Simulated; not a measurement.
System: Si₇Ge, space group P-43m (No. 215).

Structure:
```xyz
8
Lattice="5.4249 0.0000 0.0000 0.0000 5.4249 0.0000 0.0000 0.0000 5.4249" Properties=species:S:1:pos:R:3 pbc="T T T"
Si    1.3693    1.3693    1.3693
Si    0.0000    2.7125    2.7125
Si    2.7125    2.7125    0.0000
Si    2.7125    0.0000    2.7125
Si    4.0556    1.3693    4.0556
Si    4.0556    4.0556    1.3693
Si    1.3693    4.0556    4.0556
Ge    0.0000    0.0000    0.0000
```

How it was computed, with an electronic-structure code: proper piezoelectric stress tensor of an insulator from Berry phases at small strains, Voigt columns xx yy zz yz xz xy, Cartesian axes of the cell vectors; plane waves with PAW datasets, Γ-centred k mesh. Level: LDA, no spin polarisation.

- wave cutoff: 420 eV
- k mesh: 8×8×8
- occupations: fixed
- pressure: 0 GPa
- ions: clamped
- strain amplitude: 0.002

Predict the piezoelectric tensor e in Voigt notation.

The largest components, equal in size at 0.020 C/m², are e14, e25 and e36. Three components exceed 1 % of the largest: e14 = 0.020, e25 = 0.020, e36 = 0.020 C/m².

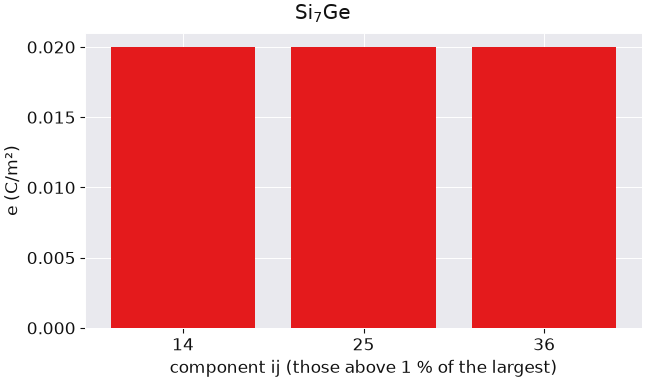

Keep in mind: a crossing between the sampled k points may be missed.

The LDA elastic-constant run behind this (8 atoms in its input) took 83 s (wall time) on 4 threads of virtual AMD Turin (Zen 5), with a peak memory of 1.1 GiB. The command was `dft run input.yaml --threads 4 --pin off --max-ram 12288MiB --backend cpu --events-out ev --progress --plain --runs-dir out`. The host was shared with other jobs. The program was a development build.
